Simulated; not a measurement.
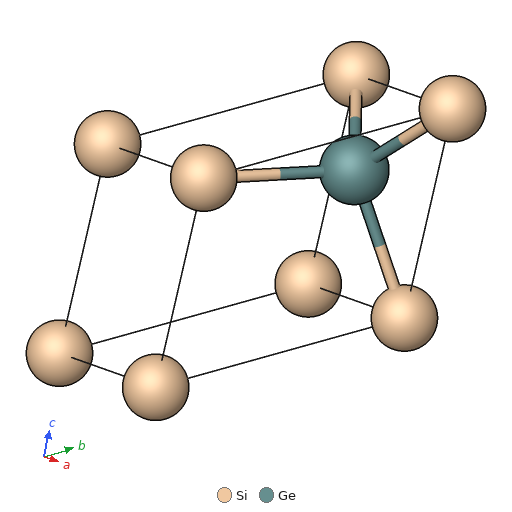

System: substitution (removed Si, added Al) in SiGe. The picture shows the cell.

The given structure:
```
CELL_PARAMETERS angstrom
0.00000 2.79910 2.79910
2.79910 0.00000 2.79910
2.79910 2.79910 0.00000
ATOMIC_POSITIONS crystal
Si 0.00000 0.00000 0.00000
Ge 0.75000 0.75000 0.75000
```

Calculation: charge states of a point defect in a periodic supercell, each relaxed, energies over the elements' standard states with the Fermi level at the host's valence band top, point-charge and potential alignment terms added, no band filling term, levels over that top; plane waves with PAW datasets; energies extrapolated to zero smearing. Level: PBE, allowed.

- host atoms in supercell: 32
- wave cutoff: 420 eV
- k mesh: 2×2×2
- occupations: Gaussian
- smearing width: 0.01 eV
- k shift: (0.5, 0.5, 0.5) (mesh steps)
- start displacement: 0 Å
- defect kind: substitution
- removed element: Si
- added element: Al
- defect place: (0, 0, 0) (fraction of the host cell vector)
- host gap: 0.608 eV
- static dielectric xx yy zz: (15.16, 15.16, 15.16)

Describe the result: the formation energy of each charge state against the Fermi level.

Of the charges run, −1 is the lowest at every Fermi level in the gap, so no transition level between them lies inside it. Of the charges run, the lowest is −1 at the valence band top, −1 at mid-gap and −1 at the conduction band bottom, 0.61 eV higher. With the Fermi level at mid-gap the formation energy is 0.1 eV against the elements' standard states.

```tsv
charge	formation energy with the Fermi level at the valence band top (eV)
+1	1.47
0	0.78
-1	0.38
```

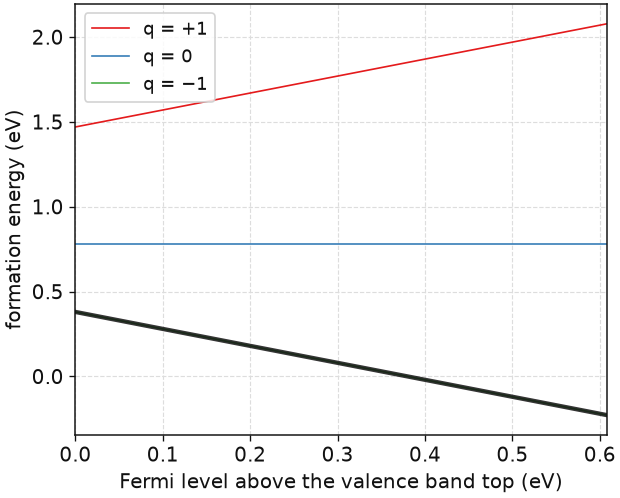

The thick line follows the lowest charge state; the axis spans the host's computed gap.

Note: charged cell in a neutralising background; coarse k mesh; fractional moment from partly filled bands; narrow smearing for a metal; potential alignment in doubt; small supercell; symmetry that the supercell leaves at the site kept.

Wall-clock times with 32 atoms in the input: PBE single point, 7.3 s; PBE relaxation (3 runs), 38 to 93 s each. They ran on 4 threads (processor not recorded). Launch command: `dft run input.yaml --threads 4 --pin off --max-ram 6144MiB --backend cpu --events-out ev --progress --plain --runs-dir out`. Each time covers all that its run computed. The program was a development build.
